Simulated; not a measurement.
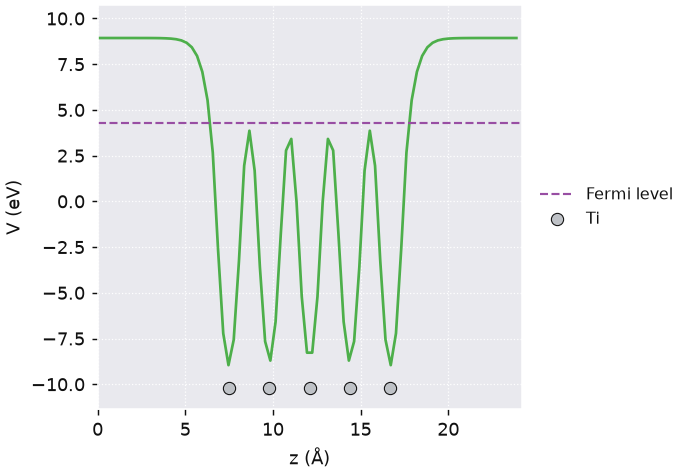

Plane-averaged electrostatic potential energy of an electron across the slab; circles at the bottom mark the heights of the atoms.

System: a (001) slab cut from Ti (P6_3/mmc), unrelaxed, 5 atoms in the cell.

Computed with an electronic-structure code: DFT PBEsol, scalar-relativistic, plane waves, PAW, no spin polarisation, 12×12×1 k mesh, Gaussian smearing of 0.1 eV.

Q: What is the work function?

A: The work function is 4.63 eV, the same on both faces. The two vacuum levels agree, so the slab has no net dipole along its normal.

Q: How thick are slab and vacuum?

A: The outermost atoms are 9.2 Å apart, which leaves 15.0 Å of vacuum in a cell 24.2 Å high.

The atoms aren't at rest in this cell (largest force 0.7 eV/Å), so the relaxed material can differ.

A run of the PBEsol single point behind this (5 atoms in its input) took 7.7 s (wall time) on one thread of Intel Xeon 6975P-C (Granite Rapids), with a peak memory of 0.46 GiB. The host was shared, and the program was a development build.
